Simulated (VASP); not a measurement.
**A series of single points on MoP**

System: MoP (2 atoms in the cell).
Method: Kohn-Sham DFT of a periodic cell, PBE, VASP PAW PBE potentials, recommended, no spin polarisation (VASP 6.6.1).

The 7 runs differ only in the geometry, by an even scaling of the cell at fixed fractional positions. The structure derives from an entry of the Crystallography Open Database.

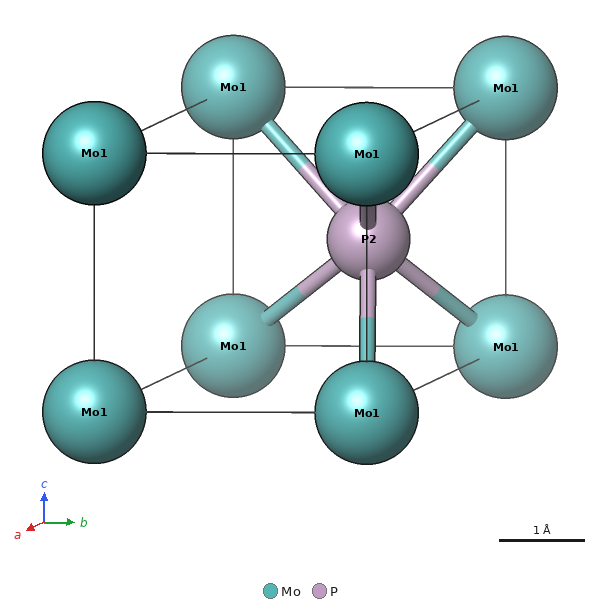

Figure 1. The structure of run 4 (ball-and-stick view of the cell of the calculation, seen at an oblique angle; atoms are numbered from 1 in the order of the input).

## INCAR of run 4
```
SYSTEM = MoP
ALGO     = Normal         ! electronic algorithm
EDIFF    = 1E-7           ! SCF threshold, eV
ENCUT    = 520            ! plane-wave cutoff, eV
GGA      = PE             ! functional
ISIF     = 2              ! what is computed and relaxed
ISMEAR   = -1             ! smearing method
LASPH    = .TRUE.         ! aspherical terms in the spheres
LCHARG   = .TRUE.         ! write CHGCAR
LELF     = .TRUE.         ! ELF
LREAL    = .FALSE.        ! projectors in reciprocal space
LVHAR    = .TRUE.       
LWAVE    = .FALSE.        ! write WAVECAR
NBANDS   = 16             ! bands
NELM     = 80             ! most SCF steps
PREC     = Accurate       ! precision mode
SIGMA    = 0.05           ! smearing width, eV
```

## KPOINTS of run 4
```
k-points
0
G
  10 10 8
  0 0 0
```

## POSCAR of run 4
```
MoP
1.0
    3.2230000000      0.0000000000      0.0000000000
   -1.6115000000      2.7911998764      0.0000000000
    0.0000000000      0.0000000000      3.1910000000
Mo P
1 1
Direct
    0.0000000000      0.0000000000      0.0000000000
    0.3333333333      0.6666666667      0.5000000000
```

Command:
```bash
cat potpaw_PBE.64/Mo_sv/POTCAR potpaw_PBE.64/P/POTCAR > POTCAR
mpirun -np 1 vasp_std > vasp.out
```

Run 6 has the same physical settings and fractional positions; its lattice vectors (Å) are:
```
   3.265413    0.000000    0.000000
  -1.632706    2.827930    0.000000
   0.000000    0.000000    3.232992
```

## Results, with one run withheld

| run | volume per atom (Å³) | free energy per atom, from the lowest run given (meV) | pressure (GPa) |
| --- | --- | --- | --- |
| 1 | 13.492 | 57.92 | 19.31 |
| 2 | 13.779 | 28.79 | 13.16 |
| 3 | 14.066 | 10.12 | 7.64 |
| 4 | 14.353 | 0.85 | 2.68 |
| 5 | 14.640 | 0.00 | −1.78 |
| 6 | 14.927 | ? | ? |
| 7 | 15.214 | 20.24 | −9.37 |

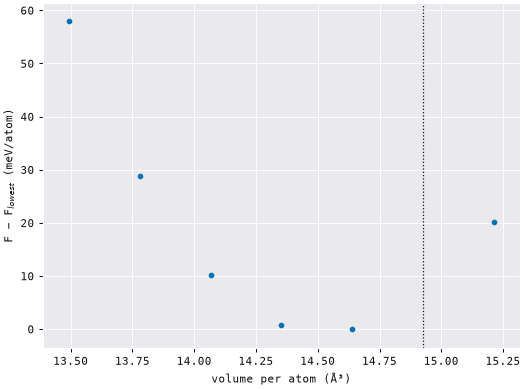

Figure 2. Free energy per atom of the runs given; the dotted line marks run 6.

Fit the runs given and predict run 6.

A cubic polynomial in V^(−2/3) (the Birch–Murnaghan form), fitted to the 6 runs given, misses them by under 0.01 meV per atom. With x = V^(−2/3) − 0.17022 Å⁻², it reads F = 3.4675 + 3638.5 x + 8.1315e+05 x² + 1.0657e+06 x³ (meV per atom). At run 6 it gives 6.72 meV per atom, and the run itself gives 6.72. The slope of the fit gives a pressure −dF/dV of −5.72 GPa there, and the run prints −5.78 GPa. The two needn't agree exactly: the fit is approximate, and the printed stress carries an error of its own. The fit has its minimum at 14.526 Å³ per atom, where V d²F/dV² gives 223 GPa. Cell shape and fractional positions are held, so this is the stiffness under even scaling; the relaxed bulk modulus wasn't computed.

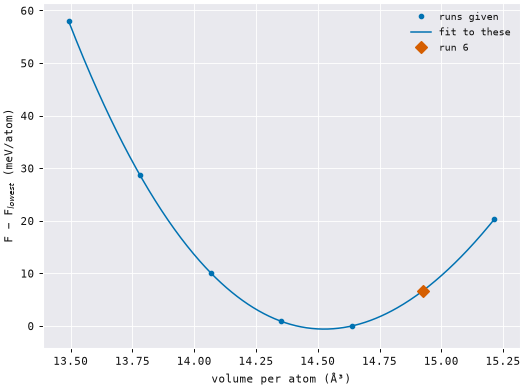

Figure 3. The fit and the withheld run.

## OSZICAR and lines of OUTCAR (run 6)
```
N       E                     dE             d eps       ncg     rms          rms(c)
DAV:   1     0.118432088691E+03    0.11843E+03   -0.97971E+03  2248   0.112E+03
DAV:   2    -0.164640348688E+02   -0.13490E+03   -0.13168E+03  2864   0.313E+02
DAV:   3    -0.187036489242E+02   -0.22396E+01   -0.22352E+01  2592   0.391E+01
DAV:   4    -0.187134430953E+02   -0.97942E-02   -0.97932E-02  2976   0.301E+00
DAV:   5    -0.187135243039E+02   -0.81209E-04   -0.81207E-04  2592   0.256E-01    0.197E+01
DAV:   6    -0.177188648779E+02    0.99466E+00   -0.40962E+00  2400   0.164E+01    0.445E+00
DAV:   7    -0.176747266535E+02    0.44138E-01   -0.23284E-01  2312   0.395E+00    0.353E+00
DAV:   8    -0.176639101930E+02    0.10816E-01   -0.31925E-02  2624   0.136E+00    0.292E-01
DAV:   9    -0.176638849521E+02    0.25241E-04   -0.66891E-04  2608   0.232E-01    0.197E-01
DAV:  10    -0.176639258412E+02   -0.40889E-04   -0.26196E-04  2616   0.147E-01    0.287E-02
DAV:  11    -0.176639248296E+02    0.10116E-05   -0.21185E-05  2600   0.414E-02    0.206E-02
DAV:  12    -0.176639245887E+02    0.24099E-06   -0.11394E-06  2760   0.794E-03    0.150E-03
DAV:  13    -0.176639244552E+02    0.13349E-06   -0.50251E-08  1592   0.204E-03    0.970E-04
DAV:  14    -0.176639244381E+02    0.17068E-07   -0.58909E-09  1336   0.629E-04
   1 F= -.17663924E+02 E0= -.17661617E+02  d E =-.461472E-02
[... from OUTCAR:]
  free energy    TOTEN  =       -17.66392444 eV
  energy without entropy =      -17.65930972  energy(sigma->0) =      -17.66161708
 E-fermi :  11.3208     XC(G=0): -12.3970     alpha+bet :-17.8615
  free  energy   TOTEN  =       -17.6639244381 eV
  energy  without entropy=      -17.6593097177  energy(sigma->0) =      -17.66161708
```

Wall-clock times with 2 atoms in the input: PBE single point, 30 s; PBE equation of state (6 runs), 25 to 35 s each. They ran on one MPI rank of AMD EPYC 7R13 (Zen 3). The times give a sense of scale, and aren't a controlled comparison. The hosts were shared with other jobs.
